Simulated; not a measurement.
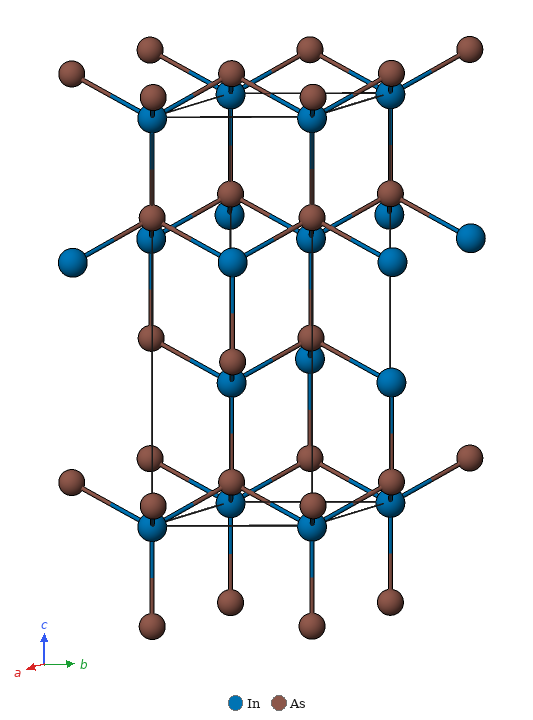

Ball-and-stick drawing of the structure, looking from a general direction. The wireframe shows the conventional unit cell. Atoms just outside the outline that bond to atoms inside are added. Cell: a = 4.155 Å, b = 4.155 Å, c = 10.780 Å, α = 90.00°, β = 90.00°, γ = 120.00°.

Explain the picture.

This is InAs. The symmetry is that of R3m (No. 160), on a rhombohedral (trigonal R) lattice. Cell content: 3 In, 3 As, that is 3 formula units. Each In atom has four As in a tetrahedral arrangement at about 2.6 Å around it. Each As atom has four In in a tetrahedral arrangement at about 2.6 Å around it. The bonds build a three-dimensional framework.

The initial geometry was a structure as deposited in the Crystallography Open Database. The cell was then strained or its atoms displaced on purpose. A calculation with the program used it as input.

The PBEsol single point behind this (2 atoms in its input) took 17 s of wall time on one thread (processor not recorded). The program was a development build.
